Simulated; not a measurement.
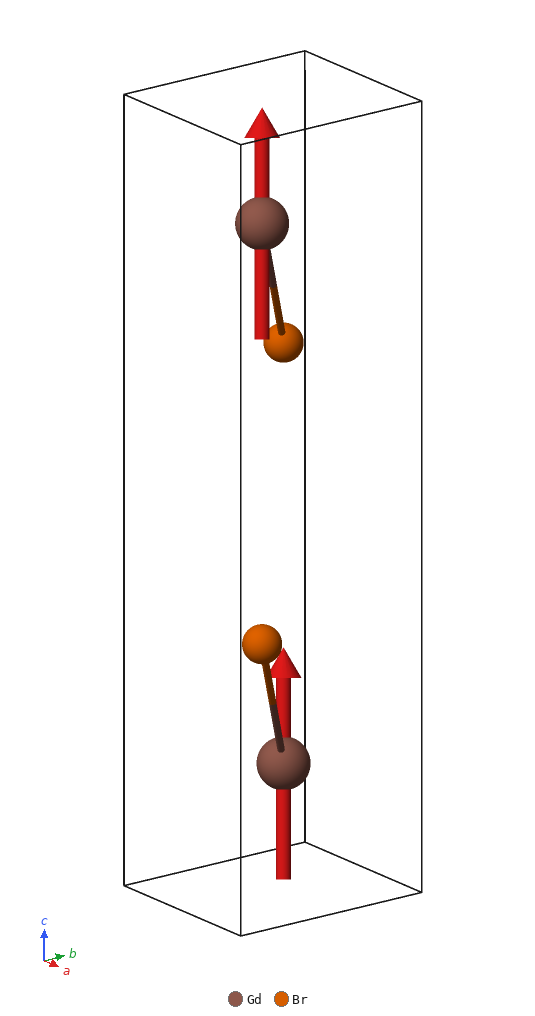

The crystal in a ball-and-stick representation, seen slightly off an axis. The simulation cell is outlined; an atom on or near a face, edge or corner is repeated at each equivalent position. Arrows are the site magnetic moments above 0.25 μB (those induced on non-metal atoms are left out); longer means larger, and red and blue are up and down (without spin-orbit coupling the axis itself is arbitrary).

This is the state reached for GdBr. All computed values are from DFT PBEsol, scalar-relativistic, plane waves, PAW. Settings: plane-wave cutoff 420 eV, a 10×10×4 grid in reciprocal space, Gaussian smearing of 0.05 eV, collinear spins.

What is the magnetic arrangement?

Ferromagnetic (within this cell). Site moments: 2 Gd +7.2 μB. The net spin moment of the whole cell is 15.6 μB, including what lies between the atoms and on sites without an arrow.

The structure was taken from a structure listed in the Materials Project. The picture shows the end point of a geometry optimisation with DFT PBEsol, scalar-relativistic, plane waves, PAW.

Run time: the PBEsol cell relaxation behind this (4 atoms in its input) took 2.4 min on 4 threads (processor not recorded). Launch command: `dft run input.yaml --threads 4 --pin off --max-ram 4096MiB --backend cpu --events-out ev --progress --plain --runs-dir out`. The program was a development build.
